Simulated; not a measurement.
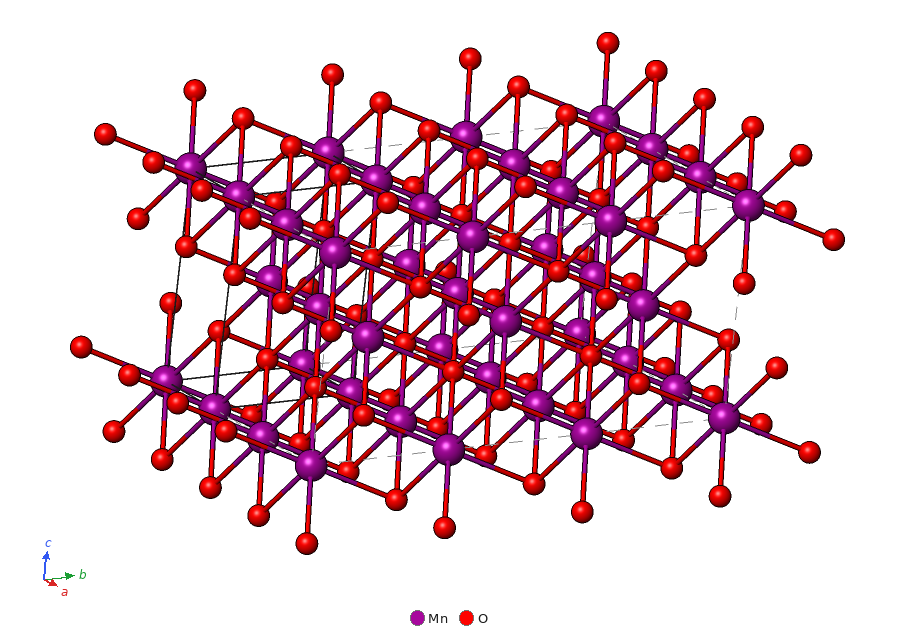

We look at a ball-and-stick model of the crystal slightly off an axis. Shown are 3×3×1 repeats of the unit cell, one of them outlined in solid lines. A few atoms beyond the faces are included.

MnO, a = 3.31 Å, b = 3.31 Å, c = 5.66 Å, α = 73.01°, β = 73.01°, γ = 60.00°.

Results below were computed with DFT PBE+U, scalar-relativistic, plane waves, PAW; the settings were a cutoff energy of 420 eV, k-points about 0.20 Å⁻¹ apart, Gaussian smearing of 0.05 eV, U_eff = 3.90 eV on Mn d, collinear spins. The state is antiferromagnetic, in a cell of 4 atoms.

### Metal or not?

A semiconductor at this level, with a gap of 1.26 eV on the k-mesh (the true edges may lie between mesh points, so the gap can be somewhat smaller).

The structure was taken from a structure based on an entry of the Crystallography Open Database. It was relaxed at fixed volume with DFT PBE+U, scalar-relativistic, plane waves, PAW.

At this level of theory the run's own cell isn't at rest (stretched, at -11 GPa), so its distances can differ from those at equilibrium, the more so the softer the solid, and its magnetic state may change on relaxation.

A run of the PBE+U fixed-volume relaxation behind this (4 atoms in its input) took 19 s (wall time) on 4 threads of Arm Neoverse V2, with a peak memory of 0.63 GiB. Launch command: `dft run input.yaml --threads 4 --pin off --max-ram 7168MiB --backend cpu --events-out ev --progress --plain --runs-dir out`. The host was shared, so the time is rough. The program was a development build.
